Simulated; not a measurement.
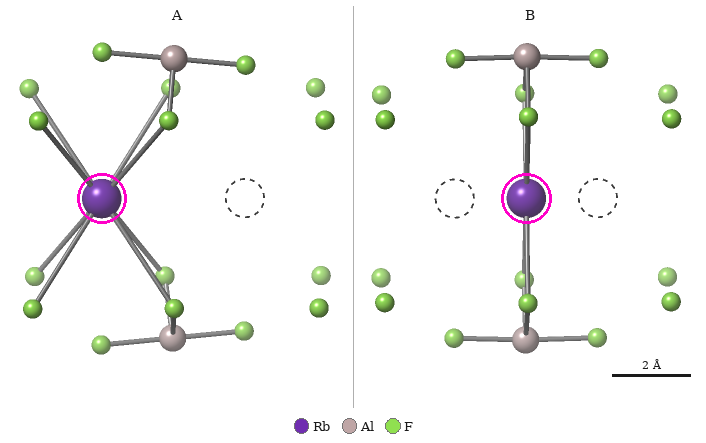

A vacancy jump of rubidium in RbAlF$_{4}$ (P4/mmm phase), in a cell of charge −1 (on a uniform background) with 23 atoms, whose images lie 7.4 Å apart. One frame is the relaxed vacancy; in the other the neighbouring Rb atom (ringed) was set half-way along its jump of 3.72 Å and all atoms were relaxed in the symmetry of that start. Dashed circles mark empty sites. The picture is a ball-and-stick view of the slice 3.8 Å thick through the jump, out to 5.1 Å from its middle, seen across the jump.

Theory: DFT PBE, scalar-relativistic, plane waves, PAW. (plane-wave cutoff 420 eV; k-point mesh 4 × 4 × 4; occupations gaussian; smearing width 0.05 eV; no spin polarisation; atoms relaxed in a fixed cell; force threshold 0.02 eV/Å).

What does the half-way point cost?

Frame B is the half-way start after relaxation. It lies 0.40 eV above the relaxed vacancy. The atom stays half-way, on the straight line. The symmetry of the start was kept and can hold it there, so for a path with one hump at the middle this is the barrier or an upper bound to it. There it has 6 F as nearest neighbours, the closest at 2.66 Å. The gap on the mesh is 6.84 eV with the relaxed vacancy and 6.68 eV half-way.

Limits of the set-up: the periodic images lie only 7.4 Å apart, so the values are limited by the cell's size; the cell is charged, on a uniform background, and energies carry no finite-size correction.

Time and hardware: of two of the runs behind this (PBE relaxation; inputs of 23 atoms), the shorter needed 1.9 min of wall time and the longer 2.4 min, on 4 threads of Arm Neoverse N1. Launch command: `dft run input.yaml --threads 4 --pin off --max-ram 9216MiB --backend cpu --events-out ev --progress --plain --runs-dir out`. The hosts were shared with other jobs. The program was a development build.
